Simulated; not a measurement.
System: Cu lifted off a slab of content Sn₃S₆.

Structure:
```yaml
crystal:
  lattice:
    - [3.65130, 0.00000, 0.00000]
    - [0.00000, 6.05890, 0.00000]
    - [0.00000, 0.00000, 27.43230]
  atoms:
    - { symbol: S, position: [0.00000, 0.75676, 0.30985] }
    - { symbol: Sn, position: [0.50000, 0.00000, 0.34828] }
    - { symbol: S, position: [0.00000, 0.24324, 0.38670] }
    - { symbol: S, position: [0.50000, 0.75676, 0.42512] }
    - { symbol: Sn, position: [0.00000, 0.98879, 0.46448] }
    - { symbol: S, position: [0.50000, 0.25191, 0.49889] }
    - { symbol: S, position: [0.00000, 0.76699, 0.54342] }
    - { symbol: Sn, position: [0.50000, 0.03870, 0.57732] }
    - { symbol: S, position: [0.00000, 0.18661, 0.62738] }
    - { symbol: Cu, position: [0.50000, 0.43661, 0.62101] }
```

How it was computed, with an electronic-structure code: energy and normal force of an adatom against its height over the highest atom of the given rigid slab, above the lowest point of a coarse grid of places, energies count from that point, plane waves with PAW datasets, Γ-centred k mesh. Level: PBEsol, collinear spin.

- wave cutoff: 420 eV
- k mesh: 7×5×1
- occupations: Gaussian
- smearing width: 0.05 eV
- boundary: dipole corrected
- adsorbate: Cu

Predict the energy against height. The height takes the values −0.725, −0.475, −0.175, 0.125, 0.525, 1.025, 1.825, 2.825 Å.

The energy is 0.052 eV at height −0.725 Å and 1.795 eV at 2.825 Å; the lowest computed point is at height −0.175 Å (0.000 eV), in a single well.

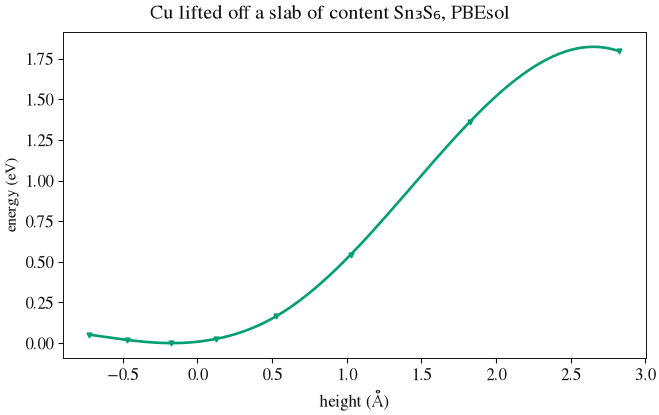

Keep in mind: bands overlap; starting moments lost; xc potential rough in thin density.

Wall time of the runs with 10 atoms in the input: PBEsol single point (7 runs), 50 to 82 s each; PBEsol relaxation, 3.4 min. They ran on 4 threads of Intel Xeon Platinum 8259CL (Skylake/Cascade Lake). Launch command: `dft run input.yaml --threads 4 --pin off --max-ram 10240MiB --backend cpu --events-out ev --progress --plain --runs-dir out`. The times give a sense of scale, and aren't a controlled comparison. The hosts were shared, and the program was a development build.
